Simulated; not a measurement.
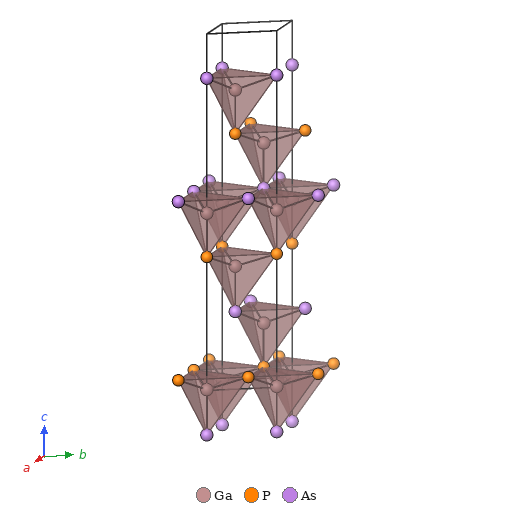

System: Ga₂AsP, space group R3m (No. 160). The picture shows the conventional cell.

Input of the run:
```
crystal:
  lattice:
    - [1.8944713427, 1.0937735397, 6.1932055641]
    - [-1.8944713427, 1.0937735397, 6.1932055641]
    - [0.0, -2.1875470794, 6.1932055641]
  atoms:
    - { symbol: Ga, position: [0.9973261318, 0.9973261318, 0.9973261318] }
    - { symbol: Ga, position: [0.5027691487, 0.5027691487, 0.5027691487] }
    - { symbol: P, position: [0.6254233789, 0.6254233789, 0.6254233789] }
    - { symbol: As, position: [0.1244813309, 0.1244813309, 0.1244813309] }
basis:
  ecutwfc: 420
kpoints:
  mp_grid: { grid: [12, 12, 12] }
hamiltonian:
  xc: pbesol
scf:
  occupations: { method: fixed }
output:
  eigenvalues: true
phonons:
  method: dfpt
  dielectric: true
  rigid_motions: translations
  eigenvectors: true
```

Launched with:
```bash
dft run input.yaml --threads 2 --pin off --max-ram 6144MiB --backend cpu --events-out ev --progress --plain --runs-dir out
```

Method: optical phonons of an insulator on the approach to the zone centre along x, y and z with the field of polar modes, imaginary frequencies are negative; plane waves with PAW datasets. Level: PBEsol, no spin polarisation.

- wave cutoff: 420 eV
- k mesh: 12×12×12
- occupations: fixed
- pressure: 10 GPa

Describe the result: the polar optical modes, transverse and longitudinal, for each direction of approach to the zone centre.

Along x the polar lines lie at 289.1, 306.4, 313.7, 391.2, 398.2, 406.5 cm⁻¹; along y the polar lines lie at 289.1, 306.4, 313.7, 391.2, 398.2, 406.5 cm⁻¹; along z the polar lines lie at 296.3, 306.4, 391.2, 413.8 cm⁻¹ (lines above 2 % of the strongest).

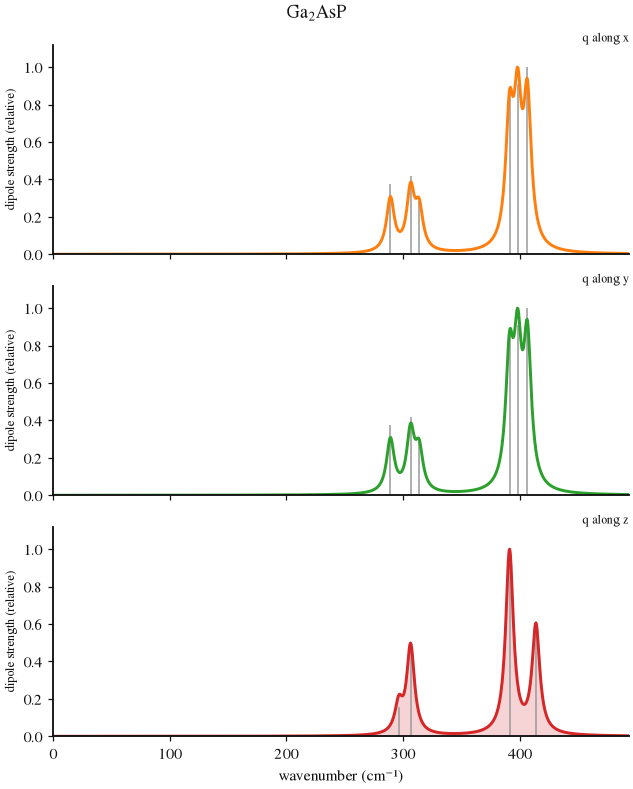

Lines are broadened by Lorentzians of 8 cm⁻¹ full width; each panel is scaled to its strongest line.

Keep in mind: response not fully shown to be converged on the k mesh.

A run of the PBEsol phonon calculation behind this needed 17 min of wall time on 2 threads of Arm Neoverse V2, with a peak memory of 4.4 GiB. The host was shared, and the program was a development build.
